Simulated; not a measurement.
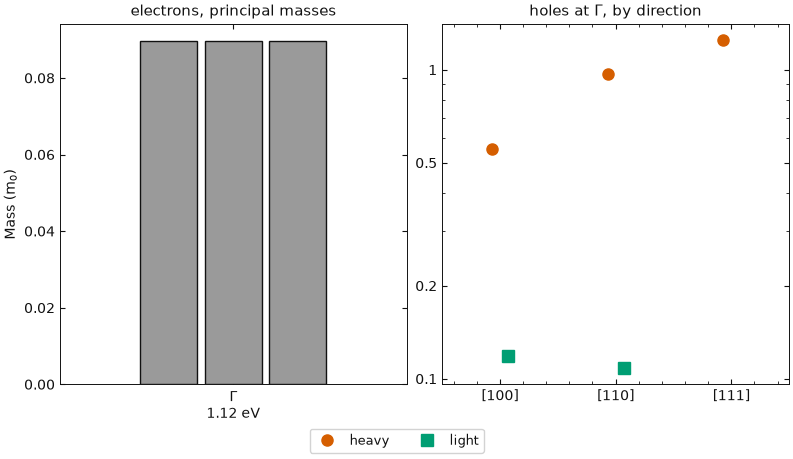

Effective masses at the band extrema of zincblende ZnSe, space group F-43m (No. 216), 2 atoms in the primitive cell, in a cell relaxed beforehand (cubic a = 5.633 Å), in units of the free-electron mass, from finite differences of the levels. Left, the three principal masses of each conduction valley, with its energy above the valence top; right, the masses of the bands that meet at the valence top. The light hole along [111] is left out. Each mass comes from the mean inverse mass of a pair of spin states, which spin-orbit coupling splits away from the extremum where the crystal has no centre of inversion.

Level of theory: PBEsol, all-electron LAPW, spin-orbit coupling, no magnetisation, 8×8×8 k mesh, fixed occupations.

Hole masses: heavy 0.553 and light 0.118 along [100], heavy 1.25 along [111].

Q: Estimate the light-hole mass along [111] from the Luttinger form.

A: Along [100] the inverse masses are γ1 ∓ 2γ2, so γ1 = 5.13 and γ2 = 1.66. Along [111] they are γ1 ∓ 2γ3 and add up to 2γ1, which gives a light mass of 0.106. The run gives 0.106, and γ3 = 2.16.

Q: What are the masses of the lowest valley?

A: It lies at Γ, 1.12 eV above the valence top, and is isotropic with m* = 0.0896.

Not shown: a further valence band at Γ, 0.387 eV under the top.

LDA, GGA and most meta-GGA functionals understate gaps. An understated gap makes light masses too light.

Cost: the run behind this (2 atoms in its input) took 59 s on one thread of Arm Neoverse V2, with a peak memory of 0.44 GiB. Command: `dft run input.yaml --threads 1 --pin off --max-ram 3072MiB --backend cpu --events-out ev --progress --plain --runs-dir out`. The host was shared, and the program was a development build.
